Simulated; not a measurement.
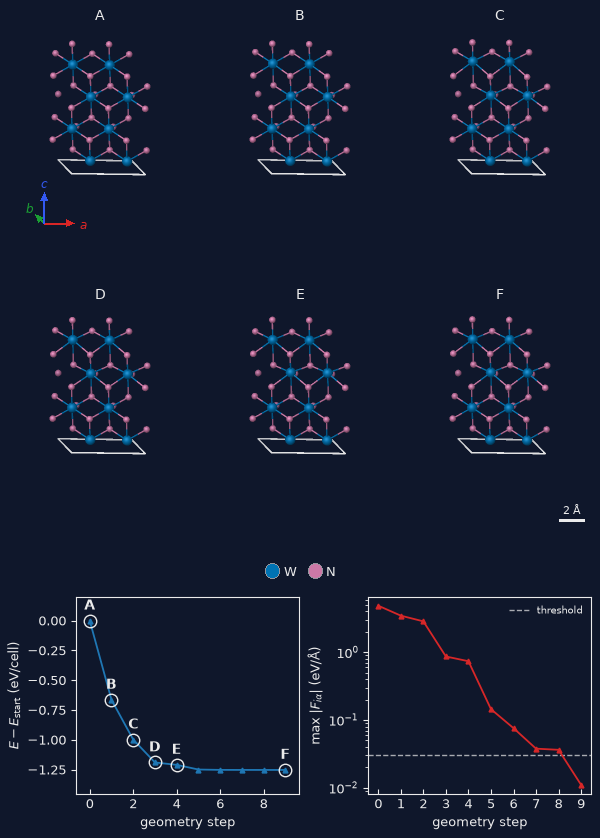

Frames of a constrained relaxation of a slab of composition WN$_{2}$ (cut from the R-3m phase), marked on the history of the run. Style: ball-and-stick. Shown: the 2 × 1 repeat of the cell, outlined in the plane, without the vacuum, slightly off an axis.

Case: clean slab, lower half held. The slab is the (1 0 1) face of WN2. 6 atoms are held fixed.

The calculation used DFT PBE, scalar-relativistic, plane waves, PAW.

Input file:
```yaml
crystal:
  lattice:
    - [3.0178077087, 0.0, 0.0]
    - [-1.5089038544, 5.771358768, 0.0]
    - [0.0, 0.0, 26.6299656533]
  atoms:
    - { symbol: W, position: [0.5341772406, 0.0683544811, 0.3191892964] }
    - { symbol: "N", position: [0.1346120882, 0.2692241765, 0.3456348604] }
    - { symbol: "N", position: [0.4679196335, 0.9358392669, 0.3897604752] }
    - { symbol: W, position: [0.0683544811, 0.1367089623, 0.4162060392] }
    - { symbol: "N", position: [0.6687893288, 0.3375786576, 0.4426516032] }
    - { symbol: "N", position: [0.002096874, 0.0041937481, 0.486777218] }
    - { symbol: W, position: [0.6025317217, 0.2050634434, 0.513222782] }
    - { symbol: "N", position: [0.2029665694, 0.4059331387, 0.539668346] }
    - { symbol: "N", position: [0.5362741146, 0.0725482292, 0.5837939608] }
    - { symbol: W, position: [0.1367089623, 0.2734179245, 0.6102395248] }
    - { symbol: "N", position: [0.7371438099, 0.4742876198, 0.6366850888] }
    - { symbol: "N", position: [0.0704513552, 0.1409027103, 0.6808107036] }
basis:
  ecutwfc: 420
kpoints:
  mp_grid: { grid: [10, 5, 1] }
hamiltonian:
  xc: pbe
scf:
  occupations: { method: gaussian, width: 0.05 }
output:
  forces: true
  eigenvalues: true
  write_density: true
  write_potential: true
  elf: true
  volumetric_format: npy
relax:
  adjacent_minimum: "off"
  f_tol: 0.03
  max_steps: 70
  constraints: [{ sites: [0, 1, 2, 3, 4, 5] }]
efield:
  axis: 3
  dipole_correction: true
  ramp_width: 0.04
```

Command:
```bash
dft run input.yaml --threads 2 --pin off --max-ram 5120MiB --backend cpu --events-out ev --progress --plain --runs-dir out
```

**Describe the path.**

Over 9 geometry steps the energy falls by 1.252 eV per cell of the calculation. The largest force component left free by the constraints goes from 4.9 to 0.011 eV/Å. W10 moves most: 0.40 Å at 15° to the normal (+c side). By element the largest moves are W 0.40 Å, N 0.32 Å. The cell stays as it was. Some distances before and after: N8–W10 2.029 → 2.374 Å, N5–W7 2.029 → 2.352 Å, W4–W7 3.018 → 3.273 Å, W10–N12 2.029 → 1.795 Å. Bond angles that change, for instance: N6–W7–N8 180.0° → 163.4°, N9–W10–N11 180.0° → 167.6°, N9–W10–N12 96.1° → 107.1°. Cost: 7.5 min on 2 threads of Arm Neoverse V2, on a shared host, peak memory 0.96 GiB. From step 0 to 1: N12 moves most (0.19 Å), energy −0.664 eV per cell of the calculation. From step 1 to 2: W10 moves most (0.19 Å), energy −0.334 eV per cell of the calculation. From step 2 to 3: N12 moves most (0.12 Å), energy −0.192 eV per cell of the calculation. From step 3 to 4: W7 moves most (0.20 Å), energy −20.2 meV per cell of the calculation. From step 4 to 9: W and N atoms move most (0.09 Å), energy −42.6 meV per cell of the calculation.

```tsv
step	E − E(0), meV/atom	largest force component, eV/Å
0	0.00	4.8651
1	-55.33	3.4696
2	-83.15	2.8573
3	-99.13	0.8660
4	-100.81	0.7373
5	-104.07	0.1446
6	-104.32	0.0758
7	-104.34	0.0378
8	-104.36	0.0363
9	-104.36	0.0110
```
